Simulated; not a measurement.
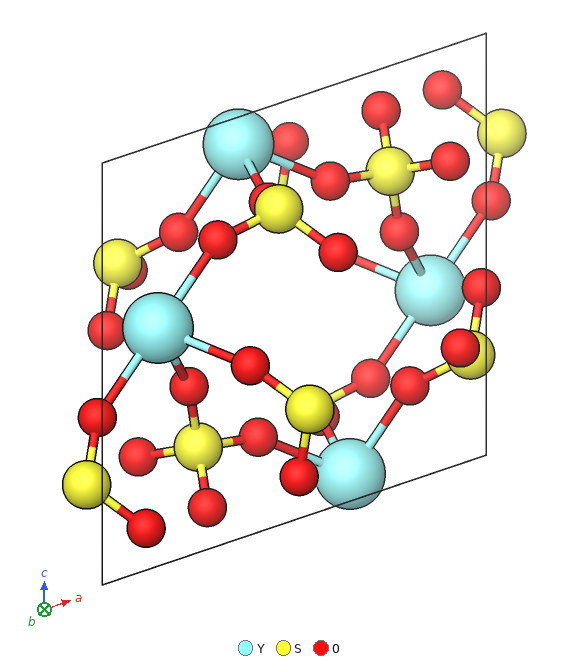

Structure drawing (ball-and-stick), viewed along the b axis. The parallelepiped is the unit cell.

Unit-cell dimensions: a = 9.288 Å, b = 9.288 Å, c = 9.572 Å, α = 60.98°, β = 60.98°, γ = 60.00°.

The composition is Y$_{2}$S$_{3}$O$_{12}$.

To which lattice type does it belong?

Rhombohedral (trigonal R) lattice; the crystal system is trigonal.

How many neighbours does S have, and of what kind?

Four O in a tetrahedral arrangement at about 1.5 Å.

What kind of network do the bonds form?

The bonds build a three-dimensional framework.

Starting structure: a structure listed in the Materials Project. Earlier steps of the study may have refined or changed the cell and positions. A calculation with the program used it as input.

The PBE+D3(BJ) single point behind this (34 atoms in its input) took 7.3 s of wall time on 8 threads of Arm Neoverse V1, with a peak memory of 2.7 GiB. The host was shared with other jobs. The program was a development build.
